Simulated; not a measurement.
## Single-point calculation, with input and output: C (part 2 of 2)

C (slab, 24 atoms in the cell); DFT PBEsol, scalar-relativistic, plane waves, PAW, no spin polarisation; cutoff 420 eV, 14×5×1 k-mesh, Gaussian smearing of 0.1 eV. The structure derives from a Materials Project entry. It belongs to a series of runs on one base structure; here: (1 1 1) slab cut from the bulk.

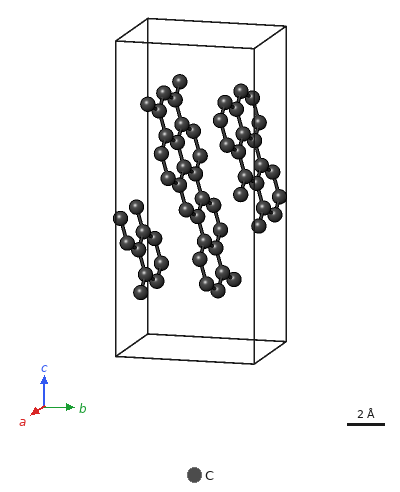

*The structure (ball-and-stick view of the 2 × 1 repeat of the cell, with the vacuum cut short, seen slightly off an axis). An atom can appear more than once, as a periodic image.*

## Output, continued
```
  k-point 0: bands = ["-20.1389", "-19.9943", "-19.6121", "-19.4841", "-18.7950", "-18.6904", "-17.7097", "-17.6318", "-16.3889", "-16.3375", "-15.1304", "-15.1086", "-12.7250", "-12.7239", "-10.7803", "-10.7696", "-8.7739", "-8.6646", "-8.6497", "-8.1196", "-7.5651", "-7.1373", "-7.0348", "-6.9532", "-6.9531", "-6.5183", "-6.5088", "-6.4534", "-6.4533", "-6.2268", "-5.8911", "-5.7190", "-5.7189", "-5.1951", "-4.8638", "-4.8636", "-4.6207", "-4.6129", "-4.5313", "-4.0995", "-4.0995", "-4.0733", "-3.7398", "-3.7398", "-3.4541", "-3.2850", "-0.8314", "-0.7875", "-0.6348", "-0.5914", "1.6977", "1.7010", "3.0654", "3.3996", "3.4037", "3.8707", "4.9610", "5.2623", "5.3249", "5.5902", "5.6425", "6.5967", "6.6233", "6.7938", "6.8363", "6.8393", "7.1199", "7.1670", "7.4068", "7.4602", "7.5258", "7.6207"]
  k-point 1: bands = ["-20.1256", "-20.0088", "-19.6002", "-19.4967", "-18.7851", "-18.7005", "-17.7022", "-17.6392", "-16.3838", "-16.3422", "-15.1281", "-15.1105", "-12.7247", "-12.7238", "-10.7792", "-10.7705", "-8.6818", "-8.6611", "-8.6511", "-8.0321", "-7.7126", "-7.1589", "-7.0584", "-6.9533", "-6.9532", "-6.5181", "-6.5107", "-6.4534", "-6.4533", "-6.3198", "-5.8245", "-5.7189", "-5.7188", "-5.2574", "-4.8637", "-4.8635", "-4.6227", "-4.6139", "-4.4795", "-4.1067", "-4.0995", "-4.0993", "-3.7396", "-3.7394", "-3.4277", "-3.2874", "-0.8107", "-0.7670", "-0.6522", "-0.6094", "1.7212", "1.7219", "3.3406", "3.4174", "3.4187", "4.1358", "5.1393", "5.2703", "5.4183", "5.6752", "5.7915", "6.5563", "6.5950", "6.7332", "6.7747", "6.8380", "6.8414", "7.1092", "7.1622", "7.1911", "7.3614", "7.5060"]
  k-point 2: bands = ["-20.0905", "-20.0458", "-19.5688", "-19.5293", "-18.7592", "-18.7269", "-17.6826", "-17.6585", "-16.3707", "-16.3547", "-15.1223", "-15.1156", "-12.7240", "-12.7237", "-10.7762", "-10.7729", "-8.6594", "-8.6547", "-8.4182", "-8.0549", "-7.7898", "-7.4591", "-6.9534", "-6.9534", "-6.8443", "-6.5676", "-6.5157", "-6.5069", "-6.4534", "-6.4533", "-5.7190", "-5.7189", "-5.6483", "-5.4296", "-4.8636", "-4.8636", "-4.6208", "-4.6168", "-4.3530", "-4.2085", "-4.0994", "-4.0993", "-3.7394", "-3.7394", "-3.3664", "-3.3107", "-0.7590", "-0.7160", "-0.6987", "-0.6564", "1.7575", "1.7587", "3.4489", "3.4509", "4.1270", "4.8626", "5.2899", "5.3154", "5.3451", "5.7600", "5.9334", "5.9912", "6.2398", "6.3552", "6.5524", "6.8266", "6.8331", "6.8903", "7.0062", "7.0325", "7.1376", "7.1936"]
  k-point 35: bands = ["-15.8171", "-15.7949", "-15.7477", "-15.7246", "-15.3600", "-15.3375", "-15.2989", "-15.2747", "-14.9222", "-14.8679", "-13.9857", "-13.9398", "-13.3333", "-13.3224", "-13.2970", "-13.2861", "-12.2210", "-12.2063", "-12.1990", "-12.1813", "-11.3396", "-11.3311", "-11.2890", "-11.2799", "-8.9842", "-8.9829", "-8.8382", "-8.8345", "-7.9508", "-7.9465", "-7.6635", "-7.6547", "-7.3149", "-7.3066", "-3.7482", "-3.6008", "-3.4660", "-3.2778", "-3.2136", "-3.1120", "-3.0517", "-2.9482", "-2.7543", "-2.6522", "-1.1329", "-1.1197", "-1.0736", "-1.0602", "-0.2461", "-0.2005", "0.2869", "0.3046", "0.9205", "1.2629", "1.3476", "1.6763", "1.7190", "1.8450", "1.9605", "2.1203", "2.1241", "2.2055", "7.2276", "7.3095", "7.5477", "7.6261", "8.5490", "8.6108", "8.7462", "9.1328", "9.4127", "9.5582"]
```

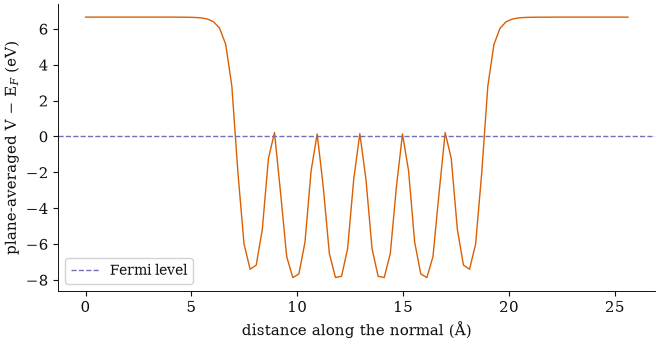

*Plane average of the electrostatic potential energy of an electron across the cell, from the Fermi level.*

The vacuum level lies 6.65 eV above the Fermi level.

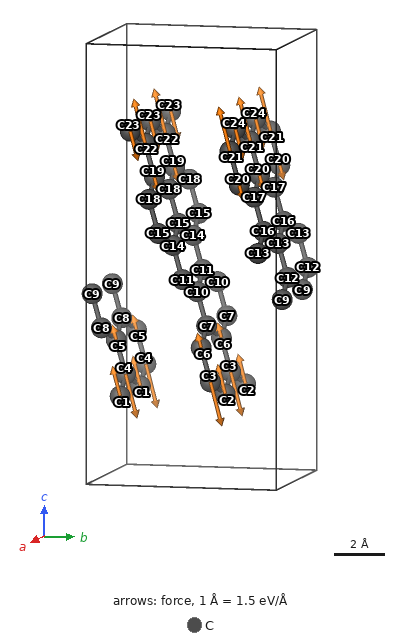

*Forces on the atoms as orange arrows (ball-and-stick view of the 2 × 1 repeat of the cell, with the vacuum cut short, seen slightly off an axis; atoms are numbered from 1 in the order of the input); the smallest are left out.*

The largest act on C3, C4, C21, C22 (2.79 eV/Å); C1, C2, C23, C24 (1.89 eV/Å); C5, C6, C19, C20 (0.97 eV/Å). The geometry is not a stationary point of this energy.

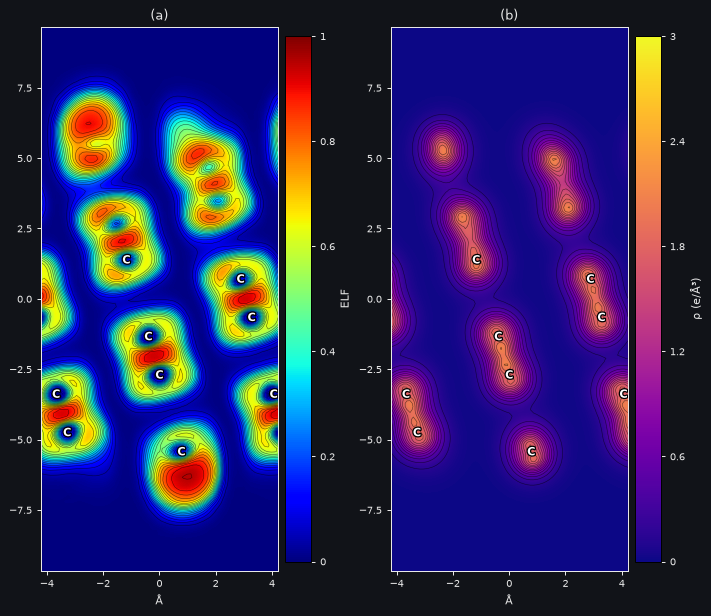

*(a) electron localisation function; (b) valence charge density (pseudo) on the (100) plane of the calculation cell, a cut from vacuum to vacuum.*

The section cuts through C sites. The density dies away to nearly zero in the vacuum. The fields are those of the smooth PAW valence density.

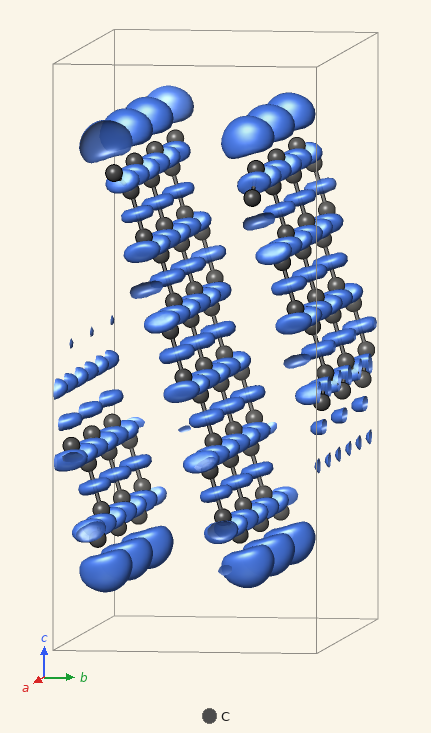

*Isosurface of the ELF at 0.85 (blue), seen slightly off an axis. Core shells and regions of very low density are left out. Sticks mark near contacts.*

Values along some short contacts:

The run was set up as follows.

## The input
```yaml
crystal:
  lattice:
    - [2.4587444254, 0.0, 0.0]
    - [-1.2289376231, 7.6288960467, 0.0]
    - [0.0, 0.0, 25.9064941272]
  atoms:
    - { symbol: C, position: [0.6978024571, 0.1460681947, 0.2895027001] }
    - { symbol: C, position: [0.1978373504, 0.646138006, 0.2895086763] }
    - { symbol: C, position: [0.6848237541, 0.6201621047, 0.3158218804] }
    - { symbol: C, position: [0.1847888608, 0.1200922935, 0.3158159042] }
    - { symbol: C, position: [0.1586778608, 0.0681449612, 0.368437784] }
    - { symbol: C, position: [0.6587127541, 0.5682147725, 0.3684437602] }
    - { symbol: C, position: [0.1456991578, 0.5422388712, 0.3947569643] }
    - { symbol: C, position: [0.6456642645, 0.0421690599, 0.3947509881] }
    - { symbol: C, position: [0.6195532646, 0.9902217277, 0.4473728679] }
    - { symbol: C, position: [0.1195881579, 0.490291539, 0.4473788441] }
    - { symbol: C, position: [0.6065745615, 0.4643156377, 0.4736920482] }
    - { symbol: C, position: [0.1065396682, 0.9642458264, 0.473686072] }
    - { symbol: C, position: [0.0804286683, 0.9122984942, 0.5263079518] }
    - { symbol: C, position: [0.5804635616, 0.4123683054, 0.526313928] }
    - { symbol: C, position: [0.0674499652, 0.3863924042, 0.5526271321] }
    - { symbol: C, position: [0.567415072, 0.8863225929, 0.5526211559] }
    - { symbol: C, position: [0.541304072, 0.8343752607, 0.6052430357] }
    - { symbol: C, position: [0.0413389653, 0.3344450719, 0.6052490119] }
    - { symbol: C, position: [0.528325369, 0.3084691707, 0.631562216] }
    - { symbol: C, position: [0.0282904757, 0.8083993594, 0.6315562398] }
    - { symbol: C, position: [0.0021794757, 0.7564520271, 0.6841781196] }
    - { symbol: C, position: [0.502214369, 0.2565218384, 0.6841840958] }
    - { symbol: C, position: [0.9892007727, 0.2305459371, 0.7104972999] }
    - { symbol: C, position: [0.4891658794, 0.7304761259, 0.7104913237] }
basis:
  ecutwfc: 420
kpoints:
  mp_grid: { grid: [14, 5, 1] }
hamiltonian:
  xc: pbesol
scf:
  occupations: { method: gaussian, width: 0.1 }
output:
  forces: true
  stress: true
  eigenvalues: true
  write_density: true
  write_potential: true
  elf: true
  volumetric_format: npy
efield:
  axis: 3
  dipole_correction: true
  ramp_width: 0.04
```

Launched with:
```bash
dft run input.yaml --threads 2 --pin off --max-ram 5120MiB --backend cpu --events-out ev --progress --plain --runs-dir out
```

## Results in brief

| quantity | value |
| --- | --- |
| outcome | converged |
| electrons treated | 96 |
| free energy | −5906.5191 eV |
| work function, top face | 6.65 eV |
| work function, bottom face | 6.65 eV |
| Fermi energy | −0.766 eV |
| gap on the k-point mesh | none (metallic) |
| work function (upper face) | 6.65 eV |
| largest force (length of the vector) | 2.792 eV/Å |
| hardware | 2 threads of Intel Xeon @ 2.50GHz (Skylake/Cascade Lake), 189 GiB of memory available, shared host |
| wall time | 3.1 min (CPU time 6.1 min) |
| peak memory | 1.3 GiB |

Warnings of the run: the exchange-correlation potential is rough where the density is thin.
